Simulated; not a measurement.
# HoPd (Pm-3m): reference runs

Reference runs on HoPd: the cell as given.

All numbers are computed with an electronic-structure code; they aren't measurements. Logs are shortened: lines on timing, memory, paths and dates and some standing lists are left out, and cuts for length are marked.

### 1 The crystal as given

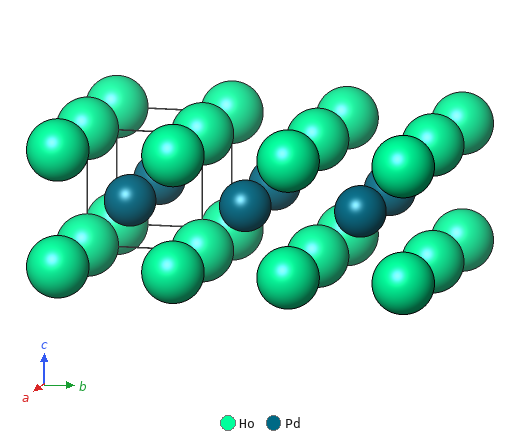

The structure, seen slightly off an axis (holmium green, palladium blue).

### 2 Single point, PBE, collinear spin, ferromagnetic start

Input file input.yaml:

```yaml
crystal:
  lattice:
    - [3.467, 0.0, 0.0]
    - [0.0, 3.467, 0.0]
    - [0.0, 0.0, 3.467]
  atoms:
    - { symbol: Ho, position: [0.0, 0.0, 0.0], spin: 4.0 }
    - { symbol: Pd, position: [0.5, 0.5, 0.5] }
hamiltonian:
  xc: pbe
  pseudopotentials: { kind: paw }
magnetization:
  spin_polarized: true
kpoints:
  mp_grid: { grid: [8, 8, 8] }
scf:
  occupations: { method: fermi_dirac, width: 0.05 }
output:
  forces: true
  stress: true
  eigenvalues: true
```

Potentials or basis: built-in PAW.

Run with:

```console
$ dft run input.yaml --threads 2 --pin off --max-ram 5120MiB --backend cpu --events-out ev --progress --plain --runs-dir out
```

Standard output:

```text
Warning: RAYON_NUM_THREADS=2 ignored (pool sized by the plan → 2); use --threads N
Engine: dft, x86_64-unknown-linux-gnu
Pseudopotentials: kind: paw
Pseudopotential: Ho, paw, valence charge 21, recommended cutoff 420 eV (normal), Ho.paw
Pseudopotential: Pd, paw, valence charge 18, recommended cutoff 420 eV (normal), Pd.paw
Functional definition: PBE
  parameter kappa = 0.804
  parameter beta = 0.06672455060314922
  exchange = pbe_x(kappa = kappa, mu = beta*pi^2/3)
  correlation = pbe_c(beta = beta)
Crystal: 2 atoms, lattice volume = 41.674 Å³
Basis set: ecut = 420 eV, 799 PW (Γ), exchange–correlation on 48×48×48 points (8 copies of the dense FFT grid, shifted against one another)
Bands: 26, of which v1, the nominal top of the filled ones, is band 20 counted from 1 (19 counted from 0)
Symmetry: 48 space group operations
Space group: Pm-3m (ITA 221), of the structure as read, at distance tolerance 3.5e-5 Å
Magnetic group: BNS 221.92 (UNI 1594), of the structure as read, at distance tolerance 3.5e-5 Å
k-points: 35 of 512
Non-local potential: Ho, projectors of the file, l = 0: 3, l = 1: 2, l = 2: 2, l = 3: 3
Non-local potential: Pd, projectors of the file, l = 0: 2, l = 1: 2, l = 2: 2, l = 3: 1
PAW form: soft (Blöchl's): semilocal exchange-correlation on the pseudo side does not see the compensation charge
PAW one-centre angular grid: Ho, 590 points (default); XC on 64 Gauss nodes
PAW one-centre angular grid: Pd, 590 points (default); XC on 64 Gauss nodes
Initial density: superposition of atomic densities (chi_scale 0.1, normalization cell, long waves kept (reshape's long-wave potential 0.00 eV rms))
Starting moments: Σ|m| = 4 μB on 1 of 2 sites
Initial wavefunctions: pseudopotential atomic-orbital guess
Functional: x = pbe(κ = 0.804, μ = 0.2195149727645171), c = pbe(β = 0.06672455060314922)
SCF iter   1: F=—  HF=-18325.001606 eV  |F-HF|=—  |Δ(HF+E_count)|=         —  Δρ=2.55e-1 (↑2.55e-1 ↓2.51e-1)  dr2=1.91e2  dr2_m=1.79e-1  M=3.200 μB ∫|m|=3.658 μB  β_m=0.30  ethr=3.10e-3  ⟨swp⟩=5.4  Hψ=7179  notcnv=0
Mixer restart at iter 1: flushing history
preconditioner: auto → Kerker (q_TF=auto, 2.698 Å⁻¹)  [metal: Δε(μ)=0.019 eV  Ē_g=11.043 eV  σ=0.050 eV  W_gap=0.09  n_scr=18 (ndim 8)  ℏωp=31.0 eV  f_vac=0.000  D(μ)=4.87/eV (n_scr^D=80)]
spin=Collinear: Kerker preconditioning applied to the charge; magnetization (m = ρ↑ − ρ↓) channel mixes plain (no charge-response kernel on spin).
SCF iter   2: F=—  HF=-18293.275061 eV  |F-HF|=—  |Δ(HF+E_count)|=    3.17e1  Δρ=2.94e-2 (↑2.81e-2 ↓2.94e-2)  dr2=5.59e-1  dr2_m=1.73e-2  M=3.479 μB ∫|m|=3.530 μB  β_m=0.29  ethr=3.10e-3  ⟨swp⟩=4.0  Hψ=5531  notcnv=0  defer=71
SCF iter   3: F=—  HF=-18292.997580 eV  |F-HF|=—  |Δ(HF+E_count)|=   2.77e-1  Δρ=2.12e-2 (↑2.12e-2 ↓2.02e-2)  dr2=4.51e-1  dr2_m=9.43e-3  M=3.443 μB ∫|m|=3.479 μB  β_m=0.39  ethr=1.43e-3  ⟨swp⟩=4.3  Hψ=4048  notcnv=0  defer=8
SCF iter   4: F=—  HF=-18293.070382 eV  |F-HF|=—  |Δ(HF+E_count)|=   7.28e-2  Δρ=1.09e-2 (↑1.01e-2 ↓1.09e-2)  dr2=1.13e-1  dr2_m=5.60e-3  M=3.436 μB ∫|m|=3.464 μB  β_m=0.50  ethr=1.16e-3  ⟨swp⟩=2.9  Hψ=4003  notcnv=0  defer=23
SCF iter   5: F=—  HF=-18293.259242 eV  |F-HF|=—  |Δ(HF+E_count)|=   1.89e-1  Δρ=7.64e-3 (↑2.49e-3 ↓7.64e-3)  dr2=1.51e-2  dr2_m=4.48e-3  M=3.430 μB ∫|m|=3.491 μB  β_m=0.75  ethr=2.90e-4  ⟨swp⟩=2.9  Hψ=3744  notcnv=0  defer=23
SCF iter   6: F=—  HF=-18293.305718 eV  |F-HF|=—  |Δ(HF+E_count)|=   4.65e-2  Δρ=8.02e-3 (↑1.62e-3 ↓8.02e-3)  dr2=3.19e-2  dr2_m=4.69e-3  M=3.468 μB ∫|m|=3.558 μB  β_m=0.87  ethr=3.86e-5  ⟨swp⟩=2.4  Hψ=3981  notcnv=0  defer=7
[... 37 lines left out ...]
SCF iter  12: F=—  HF=-18293.997338 eV  |F-HF|=—  |Δ(HF+E_count)|=   1.67e-1  Δρ=1.49e-2 (↑1.26e-2 ↓1.49e-2)  dr2=2.37e-1  dr2_m=9.70e-4  M=3.609 μB ∫|m|=3.669 μB  β_m=0.63  ethr=2.31e-6  ⟨swp⟩=5.4  Hψ=17683  notcnv=0  defer=35  recentre
SCF iter  13: F=—  HF=-18293.798481 eV  |F-HF|=—  |Δ(HF+E_count)|=   1.99e-1  Δρ=1.54e-3 (↑2.77e-4 ↓1.54e-3)  dr2=7.92e-4  dr2_m=1.93e-4  M=3.582 μB ∫|m|=3.635 μB  β_m=0.82  ethr=2.31e-6  ⟨swp⟩=5.0  Hψ=17517  notcnv=0  defer=35
SCF iter  14: F=—  HF=-18293.800470 eV  |F-HF|=—  |Δ(HF+E_count)|=   1.99e-3  Δρ=1.17e-3 (↑2.40e-4 ↓1.17e-3)  dr2=6.35e-4  dr2_m=1.08e-4  M=3.573 μB ∫|m|=3.624 μB  β_m=0.91  ethr=2.03e-6  ⟨swp⟩=2.0  Hψ=9365  notcnv=0  defer=35
SCF iter  15: F=—  HF=-18293.800838 eV  |F-HF|=—  |Δ(HF+E_count)|=   3.67e-4  Δρ=5.55e-4 (↑3.96e-4 ↓5.55e-4)  dr2=5.15e-4  dr2_m=7.59e-6  M=3.566 μB ∫|m|=3.617 μB  β_m=0.89  ethr=1.63e-6  ⟨swp⟩=2.0  Hψ=7861  notcnv=0  defer=35
SCF iter  16: F=—  HF=-18293.800817 eV  |F-HF|=—  |Δ(HF+E_count)|=   2.11e-5  Δρ=2.36e-4 (↑2.13e-4 ↓2.36e-4)  dr2=8.48e-5  dr2_m=7.34e-7  M=3.566 μB ∫|m|=3.617 μB  β_m=0.89  ethr=1.32e-6  ⟨swp⟩=2.5  Hψ=7913  notcnv=0  defer=35
SCF iter  17: F=—  HF=-18293.800783 eV  |F-HF|=—  |Δ(HF+E_count)|=   3.31e-5  Δρ=1.10e-4 (↑3.78e-5 ↓1.10e-4)  dr2=2.74e-6  dr2_m=1.89e-6  M=3.568 μB ∫|m|=3.620 μB  β_m=0.95  ethr=2.17e-7  ⟨swp⟩=2.0  Hψ=7143  notcnv=0  defer=35
SCF iter  18: F=—  HF=-18293.800808 eV  |F-HF|=—  |Δ(HF+E_count)|=   2.49e-5  Δρ=2.78e-5 (↑1.36e-5 ↓2.78e-5)  dr2=1.50e-7  dr2_m=5.66e-8  M=3.566 μB ∫|m|=3.618 μB  β_m=0.97  ethr=7.03e-9  ⟨swp⟩=3.3  Hψ=10099  notcnv=0  defer=35
SCF iter  19: F=—  HF=-18293.800811 eV  |F-HF|=—  |Δ(HF+E_count)|=   2.78e-6  Δρ=2.92e-5 (↑1.27e-5 ↓2.92e-5)  dr2=4.04e-7  dr2_m=3.85e-8  M=3.566 μB ∫|m|=3.617 μB  β_m=0.99  ethr=3.86e-10  ⟨swp⟩=2.8  Hψ=9224  notcnv=0  defer=35
SCF iter  20: F=—  HF=-18293.800811 eV  |F-HF|=—  |Δ(HF+E_count)|=   2.55e-7  Δρ=1.09e-5 (↑2.89e-6 ↓1.09e-5)  dr2=4.58e-8  dr2_m=8.61e-9  M=3.566 μB ∫|m|=3.617 μB  β_m=0.99  ethr=3.86e-10  ⟨swp⟩=3.2  Hψ=9032  notcnv=0  defer=35
SCF iter  21: F=—  HF=-18293.800812 eV  |F-HF|=—  |Δ(HF+E_count)|=   4.25e-7  Δρ=6.87e-6 (↑2.16e-6 ↓6.87e-6)  dr2=7.06e-9  dr2_m=3.87e-9  M=3.566 μB ∫|m|=3.617 μB  β_m=1.00  ethr=1.17e-10  ⟨swp⟩=2.1  Hψ=7658  notcnv=0  defer=35
SCF iter  22: F=-18293.800812 eV  HF=-18293.800812 eV  |F-HF|=4.60e-8  |Δ(HF+E_count)|=   1.66e-7  Δρ=5.57e-6 (↑8.48e-7 ↓5.57e-6)  dr2=4.83e-9  dr2_m=2.40e-9  M=3.566 μB ∫|m|=3.617 μB  ethr=1.81e-11  ⟨swp⟩=4.0  Hψ=19998  notcnv=0
SCF 2 converged in 22 iterations: F = -18293.800812 eV  dr2 = 4.83e-9
Symmetry: 2 space group operations
k-points: 260 of 512
Initial density: read from a saved state, or passed on in memory by an earlier SCF of this step, an earlier step, the calling program or the single point that the run made first
Starting moments: Σ|m| = 4 μB on 1 of 2 sites; this step starts from the density that it was given
Initial wavefunctions: those read from a saved state, or passed on in memory by an earlier step or the calling program
iter 1 solved again at ethr=1.24e-11 eV; its pass at ethr=2.56e-6 eV (dr2=4.83e-9 eV) is discarded
SCF iter   1: F=—  HF=-18293.800812 eV  |F-HF|=—  |Δ(HF+E_count)|=         —  Δρ=5.57e-6 (↑8.48e-7 ↓5.57e-6)  dr2=4.83e-9  dr2_m=2.39e-9  M=3.566 μB ∫|m|=3.617 μB  ethr=1.24e-11  ⟨swp⟩=1.0  Hψ=69723  notcnv=0
preconditioner: auto → Kerker (q_TF=auto, 2.698 Å⁻¹)  [metal: Δε(μ)=0.002 eV  Ē_g=9.249 eV  σ=0.050 eV  W_gap=0.01  n_scr=18 (ndim 8)  ℏωp=31.0 eV  f_vac=0.000  D(μ)=4.75/eV (n_scr^D=80)]
spin=Collinear: Kerker preconditioning applied to the charge; magnetization (m = ρ↑ − ρ↓) channel mixes plain (no charge-response kernel on spin).
SCF iter   2: F=—  HF=-18293.800812 eV  |F-HF|=—  |Δ(HF+E_count)|=   5.39e-7  Δρ=1.09e-4 (↑1.15e-5 ↓1.09e-4)  dr2=1.55e-6  dr2_m=1.04e-6  M=3.566 μB ∫|m|=3.617 μB  ethr=2.56e-6  ⟨swp⟩=1.4  Hψ=52290  notcnv=0
SCF iter   3: F=-18293.800817 eV  HF=-18293.800817 eV  |F-HF|=1.66e-8  |Δ(HF+E_count)|=   4.51e-6  Δρ=1.10e-5 (↑4.12e-6 ↓1.10e-5)  dr2=2.56e-8  dr2_m=1.28e-8  M=3.566 μB ∫|m|=3.617 μB  ethr=2.56e-10  ⟨swp⟩=3.0  Hψ=46608  notcnv=0
an SCF along what the orbitals of the run's state read of its open shells (or to have them read: on a GPU, or by another smearing), with 46 of the crystal's symmetry operations given up (260 k-points in place of 35), reached no lower state that the run goes on to. This is no proof of a minimum
SCF converged after 22 iterations
Magnetization: 3.5660 μB (21.2830 up, 17.7170 down)
Absolute magnetization: 3.6110 μB (∫|ρ↑−ρ↓|, with the PAW one-centre terms)
Spin contamination: 0.0352 ħ² per cell (⟨S²⟩ above its minimum at these occupations)
Per-site moments (μB) at R_I (Å): [(3.5722471510886775, 1.2385354059047677), (-0.013928469196319803, 1.2385354059047677)]
Free energy (F): -18293.800812 eV
Harris-Foulkes:  -18293.800812 eV  (|F-HF|=4.60e-8)
Internal energy: -18293.765776 eV  (E = F + TS)
E sigma→0 (E₀):  -18293.783294 eV
Entropy (-TS):   -0.035036 eV (-17.518 meV/atom)
Fermi energy:    16.903624 eV
--- Per-component energies (eV) ---
  E_band       = -102.931548
  E_kinetic    = 887.447242
  E_local      = -5424.228378  (includes V_loc(G=0)·N_el)
  E_nonlocal   = 844.689980
  E_hartree    = 2284.267215
  E_xc         = -364.674648
  E_vxc        = -436.689511  (∫ρ·V_xc dr)
  E_paw        = -10754.771820  (= ΣΔE_a)
  E_vpaw       = -542.681444  (= ΣTr[D̂ρ^β])
  E_aug_tail   = 0.000212  (compensation charges beyond the density's cutoff)
  E_ewald      = -5766.495579
  E_smearing   = -0.035036  (= −TS)
  E_closure    = -0.000000  (closes the sum)
  Σ components = -18293.800812   (vs F -18293.800812, Δ=0.00e0)
--- Forces (eV/Å), atoms counted from 1 ---
  atom   1  Ho    -0.00000000     0.00000000    -0.00000000
  atom   2  Pd     0.00000000    -0.00000000     0.00000000
  max |Σ_I F_I| component: 2.26e-29 eV/Å
--- Stress (GPa, compression-positive) ---
        4.151405      -0.016405      -0.019996
       -0.019996       4.151405      -0.016405
       -0.016405      -0.019996       4.151405
  P = ⅓ Tr σ = 4.1514 GPa (41.514 kbar)
--- Band table (eV; the first three rows and the last of 180) ---
  k-point 0 ↑: bands = ["-67.8049", "-33.5344", "-33.5324", "-33.5324", "-31.2410", "-6.0632", "-6.0508", "-6.0508", "10.5333", "12.5369", "12.5369", "13.6767", "13.6767", "13.6794", "14.0759", "14.0968", "14.1044", "14.1044", "14.6079", "14.6079", "14.6399", "18.7291", "18.7291", "23.0635", "23.0845", "23.0845"]
  k-point 1 ↑: bands = ["-67.8048", "-33.5362", "-33.5332", "-33.5322", "-31.2368", "-6.1271", "-6.0542", "-6.0464", "10.8241", "12.5914", "12.6890", "13.6378", "13.6797", "13.7012", "13.9712", "14.0559", "14.1058", "14.1947", "14.6064", "14.6508", "14.6985", "18.5756", "18.7530", "21.8965", "21.9091", "22.9894"]
  k-point 2 ↑: bands = ["-67.8046", "-33.5429", "-33.5330", "-33.5318", "-31.2267", "-6.2952", "-6.0438", "-6.0357", "11.6283", "12.7204", "13.0671", "13.5518", "13.6811", "13.7737", "13.8658", "13.9751", "14.1160", "14.2777", "14.6113", "14.7378", "14.8283", "18.1848", "18.3819", "20.5717", "20.5833", "22.7769"]
  k-point 89 ↓: bands = ["-67.8073", "-33.5506", "-33.5492", "-33.5492", "-29.6146", "-5.3312", "-5.3255", "-5.3255", "13.5721", "13.5721", "13.5728", "14.8421", "14.8421", "15.9951", "15.9990", "15.9990", "16.1195", "16.3151", "16.3151", "16.8826", "17.6479", "17.7056", "17.7056", "21.2384", "24.9964", "24.9964"]
```

It took 2.2 min on 2 threads of Intel Xeon at 2.70GHz, shared host; peak memory 1.6 GiB.

Results:

```
Free energy            : -18293.8008 eV
Pressure               : 4.2 GPa
Band gap on the k mesh : none (metal or under the smearing width)
Net moment             : 3.57 μB per cell
Absolute moment        : 3.61 μB per cell
Site moments           : Ho +3.57; Pd -0.01 μB
```

Caveat: the magnetic or orbital state may not be the lowest; spin-orbit coupling is left out, which moves the levels of the heavy elements; without U or exact exchange the open f shell lies at the Fermi level, which spoils levels, moments and volumes. The state reached can hang on the start; a lower one may exist.
